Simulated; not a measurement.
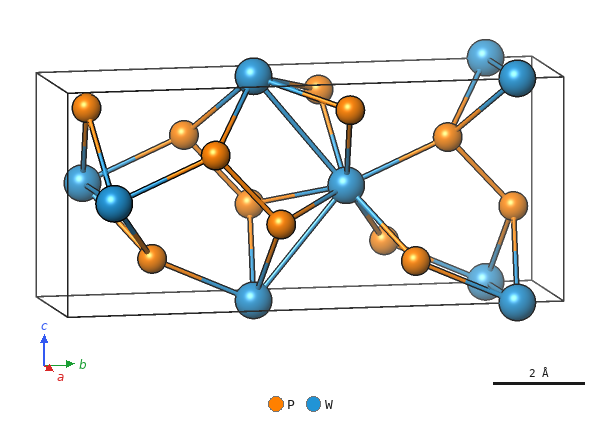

The starting point is a crystal of P₂W (built on the P2W-type type). Style: ball-and-stick. Shown: the conventional cell (2 times the calculation's cell), slightly off an axis. Lengths and directions refer to the drawn axes.

Computed with an electronic-structure code, DFT PBE, scalar-relativistic, plane waves, PAW. (plane-wave cutoff 420 eV; k-point mesh 10 × 10 × 6; occupations gaussian; smearing width 0.05 eV; no spin polarisation)

Now this is done to it. The cell is strained by +0.5 % roughly along [2 0 −3], +0.1 % along [1 3 −1], −1.4 % along [3 0 1] (volume −0.8 %) and atoms are displaced by up to 0.41 Å (root mean square over those that move 0.27 Å) relative to the cell. No relaxation follows.

> What does the calculation give for the changed structure?

The energy rises by 996 meV per atom. The pressure goes from 0.0 to 28.0 GPa. The principal stresses (compression positive) are 64.5 GPa along [3 0 2], 17.4 GPa along [3 0 −2], 2.2 GPa along b. The largest force is 21 eV/Å, on a W atom. The forces mostly point back along the displacements (cosine −0.75). Near-neighbour distances before and after: P–W 2.502 → 1.842 to 2.940 Å, W–W 3.263 → 2.896 to 3.339 Å, P–P 2.172 → 2.096 to 2.270 Å, W–W 3.187 → 3.155 Å. The space group (tolerance 0.01 Å) goes from Cmc2_1 (No. 36) to P1 (No. 1).

Drawn alike, the variant:

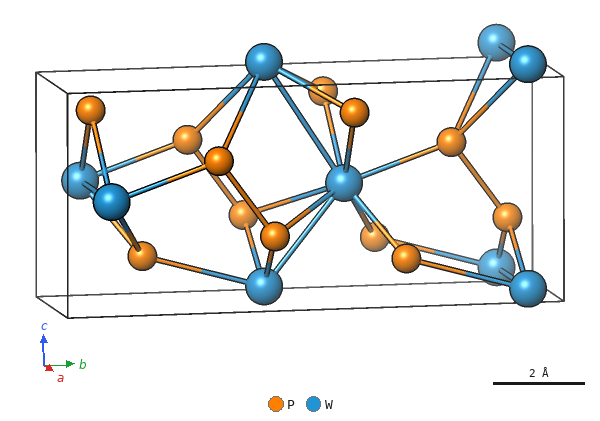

Wall time of the runs with 6 atoms in the input: PBE single point, 20 s; PBE cell relaxation, 51 s. They ran on 4 threads of Arm Neoverse V1. Launch command: `dft run input.yaml --threads 4 --pin off --max-ram 7168MiB --backend cpu --events-out ev --progress --plain --runs-dir out`. The times give a sense of scale, and aren't a controlled comparison. The hosts were shared, and the program was a development build.
